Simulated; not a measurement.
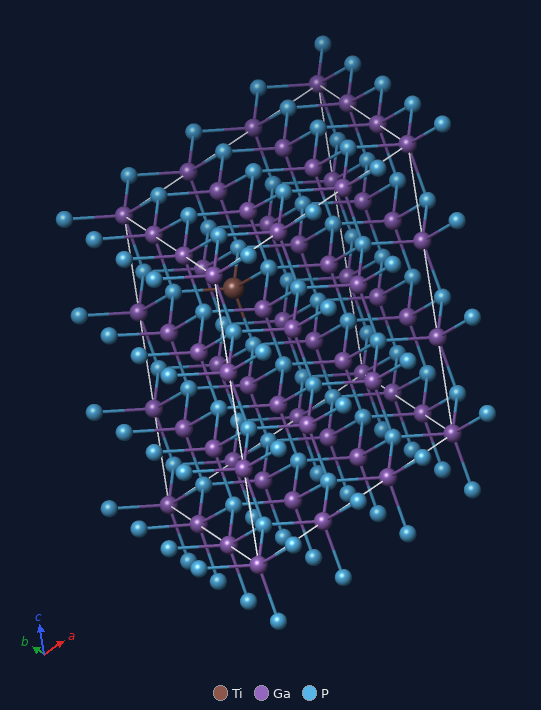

A ball-and-stick rendering, viewed slightly off an axis. One simulation cell is outlined, and atoms on its boundary appear in each equivalent place. Some neighbours outside the box are added.

Connected in the drawing: Ga–P up to 2.98 Å, P–Ti up to 3.03 Å (cut-off distances).

The composition is TiGa26P27.

What lies around Ti?

Answer. Each Ti has four P in a tetrahedral arrangement.

To which atoms is each Ga bonded?

Answer. Each Ga has four P in a tetrahedral arrangement.

In how many dimensions do the bonds extend?

Answer. The bonds build a three-dimensional framework.

It derives from a structure listed in the Materials Project, repeated into a supercell with a point defect put in. The atoms were relaxed in a fixed cell with DFT PBE, scalar-relativistic, plane waves, PAW.

Cost: the PBE relaxation behind this (54 atoms in its input) took 53 s of wall time on 8 threads of AMD EPYC 9R45 (Zen 5), with a peak memory of 13 GiB. The host was shared, so the time is rough. The program was a development build.
